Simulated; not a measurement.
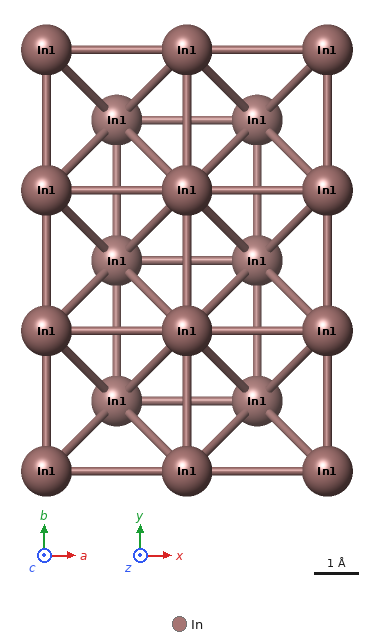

Crystalline In (I4/mmm): the cell is strained along x and oppositely along y, with the atoms kept at their fractional coordinates. x, y and z are the Cartesian axes of the input. The picture shows the reference cell. A ball-and-stick model of the conventional cell (2 times the calculation's cell), repeated 2 × 3 × 1 with one cell outlined, seen along the c axis. Lengths and directions refer to the drawn axes.

Level of theory: DFT PBEsol, scalar-relativistic, plane waves, PAW. Settings: plane-wave cutoff 420 eV; k-point mesh 20 × 20 × 20; occupations gaussian; smearing width 0.15 eV; no spin polarisation. Energies (free energies at the smearing named) are counted from the cell as listed in its source, which wasn't relaxed.

```xyz
1
Lattice="-1.6261 1.6261 2.4739 1.6261 -1.6261 2.4739 1.6261 1.6261 -2.4739" Properties=species:S:1:pos:R:3 pbc="T T T"
In    0.0000    0.0000    0.0000
```

Give the energy at each point (the strain: −0.020, −0.010, 0.000, 0.005, 0.015).

Answer.
| strain | ΔE (meV/atom) |
| --- | --- |
| −0.020 | 1.04 |
| −0.010 | 0.18 |
| 0.000 | 0.00 |
| 0.005 | 0.04 |
| 0.015 | 0.50 |

The lowest computed point lies at the strain 0.00 (0.00 meV/atom). The unrelaxed reference is under a pressure of −0.9 GPa. The distortion takes the space group from I4/mmm to Immm. At the strain −0.02 the cell of the drawing goes a 3.252 → 3.187 Å, b 3.252 → 3.317 Å.

The computed profile:

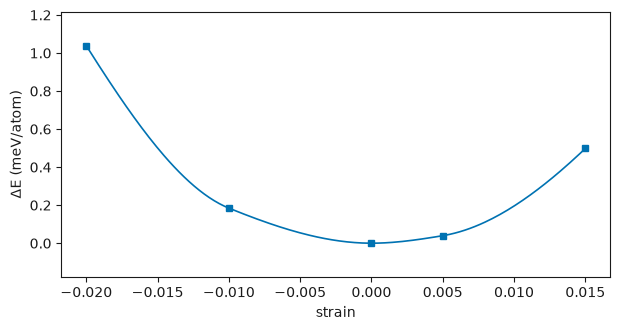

Cost: 5 of the runs behind this (PBEsol single point) took 10 to 18 s of wall time each (median 17 s), on one thread of Intel Xeon Platinum 8488C (Sapphire Rapids), where recorded. Some hosts were shared, and the program was a development build.
